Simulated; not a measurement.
**LuNiSn: single-point calculation (part 1 of 2)**

System: LuNiSn (Pnma, 24 atoms in the cell).
Method: DFT PBEsol, scalar-relativistic, plane waves, PAW, no spin polarisation.

The structure derives from a Materials Project entry. It belongs to a series of runs on one base structure; here: all 8 sites taken by Lu. Figures and captions count atoms from 1; the log counts them from 0 in places.

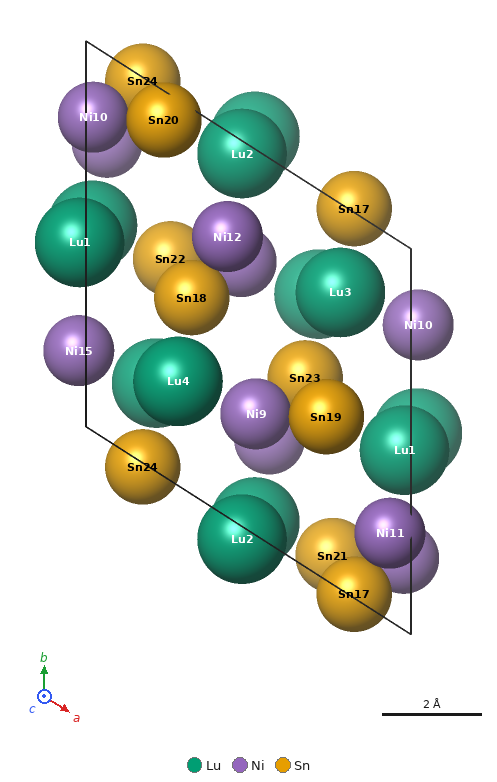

The structure (spheres-only view of the cell of the calculation, along the c axis; atoms are numbered from 1 in the order of the input). An atom can appear more than once, as a periodic image.

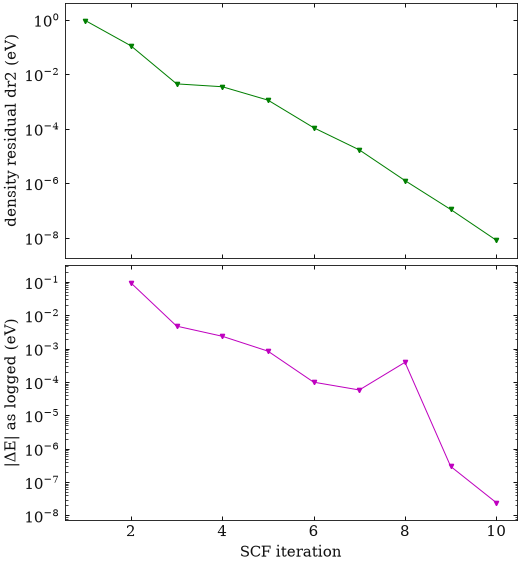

Convergence of the self-consistent field: density residual dr2 and size of the energy change against the SCF iteration. The residual falls at every step.

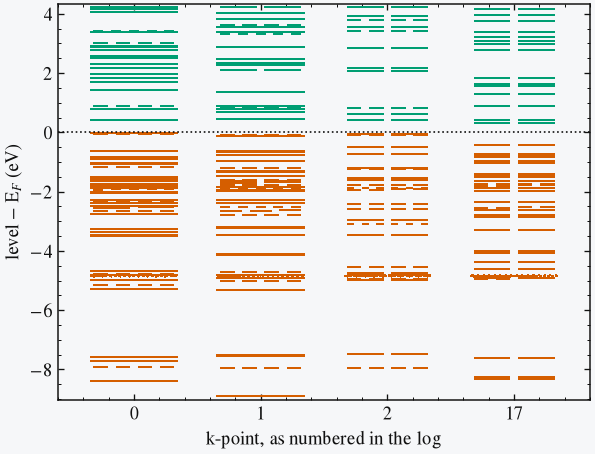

Kohn–Sham levels near the Fermi level (dotted) at the few k-points that the log prints; levels within 0.02 eV of each other stand side by side. The system is metallic on the full mesh.

The input that produced these results follows, with the program's output.

Input:
```yaml
crystal:
  lattice:
    - [6.8792024379, 4.3539847405, 0.0]
    - [-6.8792024379, 4.3539847405, 0.0]
    - [0.0, -4.3539847405, 7.5119516932]
  atoms:
    - { symbol: Lu, position: [0.9801288237, 0.4670649537, 0.6971937774] }
    - { symbol: Lu, position: [0.4801288237, 0.9670649537, 0.6971937774] }
    - { symbol: Lu, position: [0.7829350463, 0.7698711763, 0.8028062226] }
    - { symbol: Lu, position: [0.2829350463, 0.2698711763, 0.8028062226] }
    - { symbol: Lu, position: [0.7170649537, 0.7301288237, 0.1971937774] }
    - { symbol: Lu, position: [0.2170649537, 0.2301288237, 0.1971937774] }
    - { symbol: Lu, position: [0.5198711763, 0.0329350463, 0.3028062226] }
    - { symbol: Lu, position: [0.0198711763, 0.5329350463, 0.3028062226] }
    - { symbol: Ni, position: [0.522352161, 0.3146558305, 0.5870079914] }
    - { symbol: Ni, position: [0.022352161, 0.8146558305, 0.5870079914] }
    - { symbol: Ni, position: [0.9353441695, 0.227647839, 0.9129920086] }
    - { symbol: Ni, position: [0.4353441695, 0.727647839, 0.9129920086] }
    - { symbol: Ni, position: [0.5646558305, 0.272352161, 0.0870079914] }
    - { symbol: Ni, position: [0.0646558305, 0.772352161, 0.0870079914] }
    - { symbol: Ni, position: [0.977647839, 0.1853441695, 0.4129920086] }
    - { symbol: Ni, position: [0.477647839, 0.6853441695, 0.4129920086] }
    - { symbol: Sn, position: [0.8254286157, 0.010142165, 0.5855707807] }
    - { symbol: Sn, position: [0.3254286157, 0.510142165, 0.5855707807] }
    - { symbol: Sn, position: [0.739857835, 0.4245713843, 0.9144292193] }
    - { symbol: Sn, position: [0.239857835, 0.9245713843, 0.9144292193] }
    - { symbol: Sn, position: [0.760142165, 0.0754286157, 0.0855707807] }
    - { symbol: Sn, position: [0.260142165, 0.5754286157, 0.0855707807] }
    - { symbol: Sn, position: [0.6745713843, 0.489857835, 0.4144292193] }
    - { symbol: Sn, position: [0.1745713843, 0.989857835, 0.4144292193] }
basis:
  ecutwfc: 420
kpoints:
  mp_grid: { grid: [4, 4, 4] }
hamiltonian:
  xc: pbesol
scf:
  occupations: { method: gaussian, width: 0.05 }
output:
  forces: true
  stress: true
  eigenvalues: true
```

Launched with:
```bash
dft run input.yaml --threads 8 --pin off --max-ram 14336MiB --backend cpu --events-out ev --progress --plain --runs-dir out
```

What the program printed:
```
Engine: dft, aarch64-unknown-linux-gnu
Pseudopotentials: kind: paw
Pseudopotential: Lu, paw, valence charge 25, recommended cutoff 420 eV (normal), Lu.paw
Pseudopotential: Ni, paw, valence charge 18, recommended cutoff 420 eV (normal), Ni.paw
Pseudopotential: Sn, paw, valence charge 14, recommended cutoff 420 eV (normal), Sn.paw
Functional definition: PBEsol
  exchange = pbesol_x
  correlation = pbesol_c
Crystal: 24 atoms, lattice volume = 449.995 Å³
Basis set: ecut = 420 eV, 8813 PW (Γ), exchange–correlation on 120×120×120 points (8 copies of the dense FFT grid, shifted against one another)
Bands: 274, of which v1, the nominal top of the filled ones, is band 228 counted from 1 (227 counted from 0)
Symmetry: 16 space group operations
Space group: Pnma (ITA 62), of the structure as read, at distance tolerance 7.7e-5 Å
k-points: 18 of 64
Non-local potential: Lu, projectors of the file, l = 0: 3, l = 1: 2, l = 2: 2, l = 3: 3
Non-local potential: Ni, projectors of the file, l = 0: 3, l = 1: 2, l = 2: 3, l = 3: 1
Non-local potential: Sn, projectors of the file, l = 0: 2, l = 1: 2, l = 2: 2, l = 3: 2
PAW form: soft (Blöchl's): semilocal exchange-correlation on the pseudo side does not see the compensation charge
PAW frozen core: Lu, regenerated for the run's functional, and the local potential with it (the file was generated under x = pbe(κ = 0.804, μ = 0.2195149727645171), c = pbe(β = 0.06672455060314922))
PAW frozen core: Ni, regenerated for the run's functional, and the local potential with it (the file was generated under x = pbe(κ = 0.804, μ = 0.2195149727645171), c = pbe(β = 0.06672455060314922))
PAW frozen core: Sn, regenerated for the run's functional, and the local potential with it (the file was generated under x = pbe(κ = 0.804, μ = 0.2195149727645171), c = pbe(β = 0.06672455060314922))
PAW one-centre angular grid: Lu, 590 points (default); XC on 64 Gauss nodes
PAW one-centre angular grid: Ni, 590 points (default); XC on 64 Gauss nodes
PAW one-centre angular grid: Sn, 590 points (default); XC on 64 Gauss nodes
Initial density: superposition of atomic densities (neutral atoms: chi_scale 0, normalization atom), corrected by the library's trained network
Initial wavefunctions: pseudopotential atomic-orbital guess
Functional: x = pbesol(κ = 0.804, μ = 0.12345679012345678), c = pbesol(β = 0.046)
SCF iter   1: F=—  HF=-210946.310330 eV  |F-HF|=—  |Δ(HF+E_count)|=         —  Δρ=1.72e-2  dr2=9.26e-1  ethr=1.77e-3  ⟨swp⟩=5.9  Hψ=21462  notcnv=0  defer=248
preconditioner: auto → Kerker (q_TF=auto, 2.734 Å⁻¹)  [metal: Δε(μ)=0.032 eV  Ē_g=13.710 eV  σ=0.050 eV  W_gap=0.34  n_scr=160 (ndim 8)  ℏωp=33.9 eV  f_vac=0.000  D(μ)=12.42/eV (n_scr^D=74)]
SCF iter   2: F=—  HF=-210946.217034 eV  |F-HF|=—  |Δ(HF+E_count)|=   9.33e-2  Δρ=5.52e-3  dr2=1.09e-1  ethr=2.03e-4  ⟨swp⟩=3.1  Hψ=9995  notcnv=0  defer=691
SCF iter   3: F=—  HF=-210946.212309 eV  |F-HF|=—  |Δ(HF+E_count)|=   4.73e-3  Δρ=9.10e-4  dr2=4.38e-3  ethr=2.40e-5  ⟨swp⟩=2.0  Hψ=8317  notcnv=0  defer=691
SCF iter   4: F=—  HF=-210946.209960 eV  |F-HF|=—  |Δ(HF+E_count)|=   2.35e-3  Δρ=7.30e-4  dr2=3.44e-3  ethr=9.60e-7  ⟨swp⟩=3.0  Hψ=10899  notcnv=0  defer=691
SCF iter   5: F=—  HF=-210946.209119 eV  |F-HF|=—  |Δ(HF+E_count)|=   8.41e-4  Δρ=4.29e-4  dr2=1.11e-3  ethr=7.53e-7  ⟨swp⟩=2.0  Hψ=6577  notcnv=0  defer=691
SCF iter   6: F=—  HF=-210946.209021 eV  |F-HF|=—  |Δ(HF+E_count)|=   9.88e-5  Δρ=1.62e-4  dr2=1.08e-4  ethr=2.44e-7  ⟨swp⟩=2.0  Hψ=8338  notcnv=0  defer=691
SCF iter   7: F=—  HF=-210946.208963 eV  |F-HF|=—  |Δ(HF+E_count)|=   5.77e-5  Δρ=6.35e-5  dr2=1.66e-5  ethr=2.37e-8  ⟨swp⟩=2.3  Hψ=8438  notcnv=0  defer=691
SCF iter   8: F=—  HF=-210946.209352 eV  |F-HF|=—  |Δ(HF+E_count)|=   3.89e-4  Δρ=1.64e-5  dr2=1.24e-6  ethr=3.64e-9  ⟨swp⟩=2.0  Hψ=8338  notcnv=0  defer=691
SCF iter   9: F=—  HF=-210946.209352 eV  |F-HF|=—  |Δ(HF+E_count)|=   2.95e-7  Δρ=4.06e-6  dr2=1.08e-7  ethr=2.71e-10  ⟨swp⟩=2.2  Hψ=8349  notcnv=0  defer=691
SCF iter  10: F=-210946.209352 eV  HF=-210946.209352 eV  |F-HF|=1.39e-8  |Δ(HF+E_count)|=   2.41e-8  Δρ=1.13e-6  dr2=8.00e-9  ethr=2.19e-11  ⟨swp⟩=13.9  Hψ=34025  notcnv=0
SCF 1 converged in 10 iterations: F = -210946.209352 eV  dr2 = 8.00e-9
  greatest PAW one-centre occupation: 1.001 electrons in one spin orbital (limit 2), on the Ni atom at site 15 (counted from 0), in its partial waves of l = 1
SCF converged after 10 iterations
Free energy (F): -210946.209352 eV
Harris-Foulkes:  -210946.209352 eV  (|F-HF|=1.39e-8)
Internal energy: -210946.193605 eV  (E = F + TS)
E sigma→0 (E₀):  -210946.201478 eV
Entropy (-TS):   -0.015747 eV (-0.656 meV/atom)
Fermi energy:    15.994752 eV
--- Per-component energies (eV) ---
  E_band       = -2167.549966
  E_kinetic    = 7169.414007
  E_local      = -87549.651411  (includes V_loc(G=0)·N_el)
  E_nonlocal   = 9521.222784
  E_hartree    = 38367.266016
  E_xc         = -5457.245390
  E_vxc        = -3733.215844  (∫ρ·V_xc dr)
  E_paw        = -103367.734824  (= ΣΔE_a)
  E_vpaw       = -4309.847502  (= ΣTr[D̂ρ^β])
  E_aug_tail   = 0.004124  (compensation charges beyond the density's cutoff)
  E_ewald      = -69642.863281
  E_core_change = 13.394370  (= ΣΔE_core)
  E_smearing   = -0.015747  (= −TS)
  E_closure    = -0.000000  (closes the sum)
  Σ components = -210946.209352   (vs F -210946.209352, Δ=0.00e0)
--- Forces (eV/Å), atoms counted from 1 ---
  atom   1  Lu    -0.00155426     0.00000000     0.00757742
  atom   2  Lu    -0.00155426     0.00000000     0.00757742
  atom   3  Lu    -0.00155426     0.00000000    -0.00757742
  atom   4  Lu    -0.00155426     0.00000000    -0.00757742
  atom   5  Lu     0.00155426     0.00000000     0.00757742
  atom   6  Lu     0.00155426     0.00000000     0.00757742
  atom   7  Lu     0.00155426     0.00000000    -0.00757742
  atom   8  Lu     0.00155426     0.00000000    -0.00757742
  atom   9  Ni    -0.00238862     0.00000000     0.02209470
  atom  10  Ni    -0.00238862     0.00000000     0.02209470
  atom  11  Ni    -0.00238862    -0.00000000    -0.02209470
  atom  12  Ni    -0.00238862    -0.00000000    -0.02209470
  atom  13  Ni     0.00238862    -0.00000000     0.02209470
  atom  14  Ni     0.00238862    -0.00000000     0.02209470
  atom  15  Ni     0.00238862    -0.00000000    -0.02209470
  atom  16  Ni     0.00238862    -0.00000000    -0.02209470
  atom  17  Sn    -0.00534301     0.00000000     0.02242410
  atom  18  Sn    -0.00534301     0.00000000     0.02242410
  atom  19  Sn    -0.00534301     0.00000000    -0.02242410
  atom  20  Sn    -0.00534301     0.00000000    -0.02242410
  atom  21  Sn     0.00534301     0.00000000     0.02242410
  atom  22  Sn     0.00534301     0.00000000     0.02242410
  atom  23  Sn     0.00534301     0.00000000    -0.02242410
  atom  24  Sn     0.00534301     0.00000000    -0.02242410
  max |Σ_I F_I| component: 3.44e-17 eV/Å
--- Stress (GPa, compression-positive) ---
       -0.061284      -0.000000       0.000000
        0.000000      -0.048343       0.000000
        0.000000       0.000000       0.034128
  P = ⅓ Tr σ = -0.0252 GPa (-0.252 kbar)
--- Band table (eV; the first three rows and the last of 18) ---
```

The PBEsol single point behind this (24 atoms in its input) took 29 s of wall time on 8 threads of Arm Neoverse V2, with a peak memory of 5.3 GiB. The host was shared, and the program was a development build.
